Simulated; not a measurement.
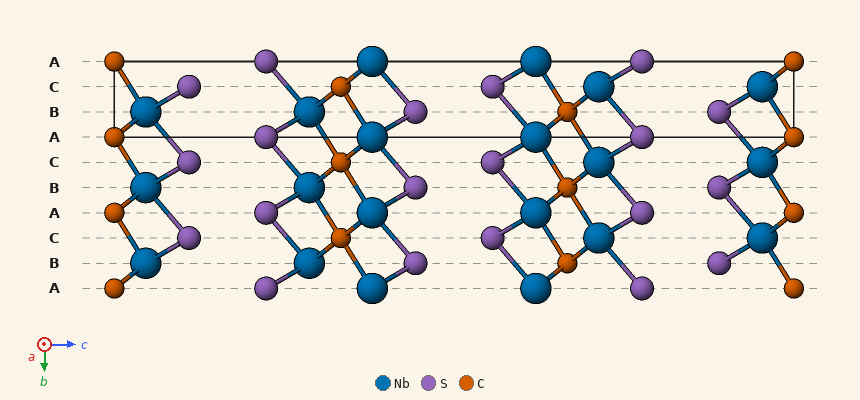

Projection along an edge of the hexagonal mesh, stacking direction c to the right. The dashed lines mark the three columns A (0, 0), B (1/3, 2/3) and C (2/3, 1/3). The sequence starts with the first layer at or above the cell's origin.

Nb₂CS₂: the geometry relaxed (final pressure about -1.4 GPa) with DFT, PAW plane waves, pbesol.

List the layers of one repeat.

C(A) – Nb(B) – S(C) – S(A) – Nb(B) – C(C) – Nb(A) – S(B) – S(C) – Nb(A) – C(B) – Nb(C) – S(A) – S(B) – Nb(C) (15 layers in 25.44 Å).

Heights of the layers:

```
layer  atoms (column)  height (Å)  to next (Å)
    1            C(A)        0.00         1.18
    2           Nb(B)        1.18         1.62
    3            S(C)        2.80         2.89
    4            S(A)        5.68         1.62
    5           Nb(B)        7.30         1.18
    6            C(C)        8.48         1.18
    7           Nb(A)        9.66         1.62
    8            S(B)       11.28         2.89
    9            S(C)       14.17         1.62
   10           Nb(A)       15.78         1.18
   11            C(B)       16.96         1.18
   12           Nb(C)       18.14         1.62
   13            S(A)       19.76         2.89
   14            S(B)       22.65         1.62
   15           Nb(C)       24.27         1.18
```

Time and hardware: the run behind this (5 atoms in its input) needed 21 s on 2 threads of Intel Xeon 6975P-C (Granite Rapids), with a peak memory of 0.55 GiB. Command: `dft run input.yaml --threads 2 --pin off --max-ram 3584MiB --backend cpu --events-out ev --progress --plain --runs-dir out`. The host was shared, so the time is rough. The program was a development build.
